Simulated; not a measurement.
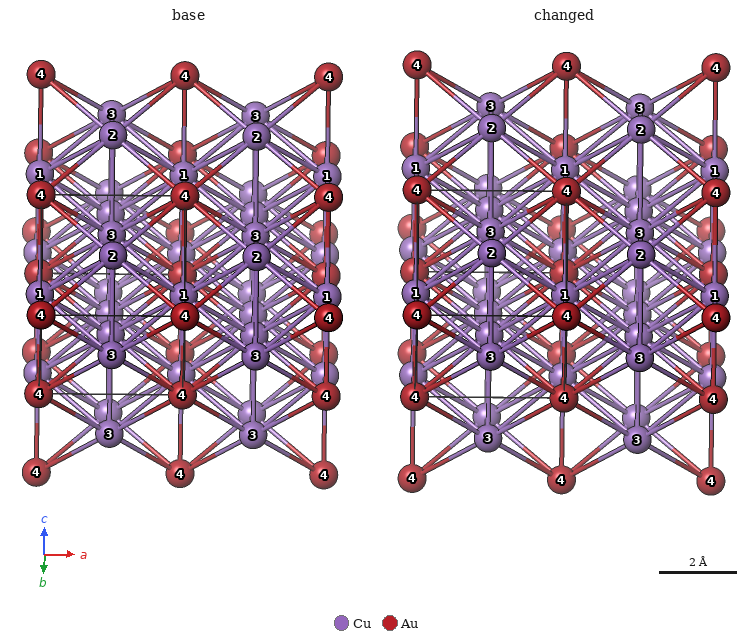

Left: a symmetric starting cell of Cu$_{3}$Au. Right: the same structure after one change, at the same scale. The picture is a ball-and-stick view of the cell of the calculation, repeated 2 × 2 × 2 with one cell outlined, seen from a free direction.

These are results of an electronic-structure code, DFT PBE, scalar-relativistic, plane waves, PAW, not measurements. Settings: plane-wave cutoff 420 eV; k-point mesh 12 × 12 × 12; occupations gaussian; smearing width 0.1 eV; no spin polarisation.

### Which change leads from the left to the right?

All lengths are scaled by +3.9 % (volume +12.2 %), the atoms keeping their fractional coordinates. No relaxation follows. The starting cell wasn't computed here and needn't be at equilibrium, so the pressure needn't be due to the change alone.

### And its effect?

Some distances before and after: Au–Cu 2.645 → 2.748 Å, Cu–Cu 2.645 → 2.748 Å. The space group stays Pm-3m (No. 221). The pressure is −9.5 GPa (not all of it need come from the change, since the unchanged cell can be under pressure at this level too). All forces vanish by symmetry.

Run time: the PBE single point behind this (4 atoms in its input) took 21 s on one thread (processor not recorded). Launch command: `dft run input.yaml --threads 1 --pin off --max-ram 1331MiB --backend cpu --events-out ev --progress --plain --runs-dir out`. The program was a development build.
